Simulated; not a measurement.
# Co$_{3}$Mo: what the fields show

```
CELL_PARAMETERS angstrom
5.22501 0.00000 0.00000
-2.61250 4.52499 0.00000
0.00000 0.00000 4.19316
ATOMIC_POSITIONS crystal
Mo 0.66667 0.33333 0.75000
Mo 0.33333 0.66667 0.25000
Co 0.67460 0.83730 0.75000
Co 0.83730 0.16270 0.25000
Co 0.16270 0.32540 0.75000
Co 0.32540 0.16270 0.25000
Co 0.16270 0.83730 0.75000
Co 0.83730 0.67460 0.25000
```

Space group P6₃/mmc; computed pressure about −25 GPa in this cell; the program warned that a starting moment wasn't kept; spin-polarised.

Theory: Kohn-Sham DFT of a periodic cell, PBEsol, built-in PAW.

Core electrons are frozen (PAW), and the valence fields are smoothed inside the atomic spheres.

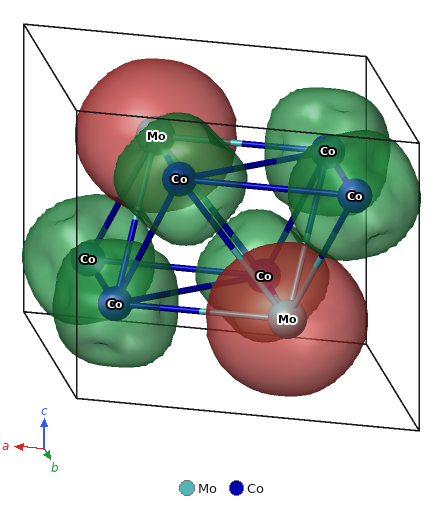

Figure 1. Isosurfaces of the spin density at +0.015 (green) and −0.015 e/Å³ (red), seen at an oblique angle. Sticks mark near contacts.

Q: Which atoms carry the moments, and with what signs?

A: The spin density sits on Co: +0.5 μB (×6) in one cell of 8 atoms, with smaller moments on Mo (up to −0.20 μB): parallel moments on the main sites in this solution. The cell of the calculation (8 atoms) carries 2.1 μB of net spin moment.

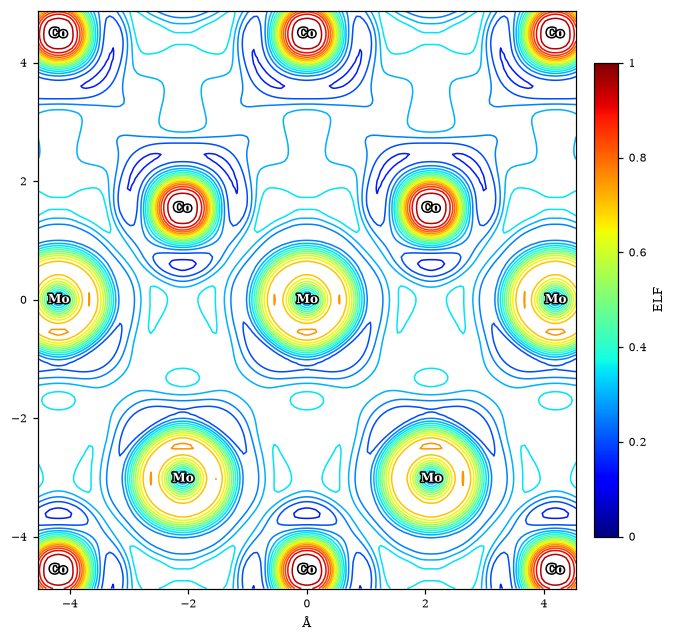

Figure 2. Electron localisation function on the (110) plane of the conventional cell.

Q: Interpret the plot.

A: Atoms in the plane: Mo and Co.
Co–Mo (2.60 Å): the ELF is about 0.30 at the midpoint.
The features right at Mo and Co lie inside the PAW spheres, where the map follows smoothed inner orbitals and isn't to be read closely.

Q: Does the calculation make it a metal, or give it a gap?

A: It has no gap at the Fermi level at this level of theory.

Cost: the PBEsol single point behind this (8 atoms in its input) took 6.2 s (wall time) on 4 threads of AMD EPYC 9R45 (Zen 5), with a peak memory of 0.84 GiB. Launch command: `dft run input.yaml --threads 4 --pin off --max-ram 11264MiB --backend cpu --events-out ev --progress --plain --runs-dir out`. The host was shared, so the time is rough. The program was a development build.
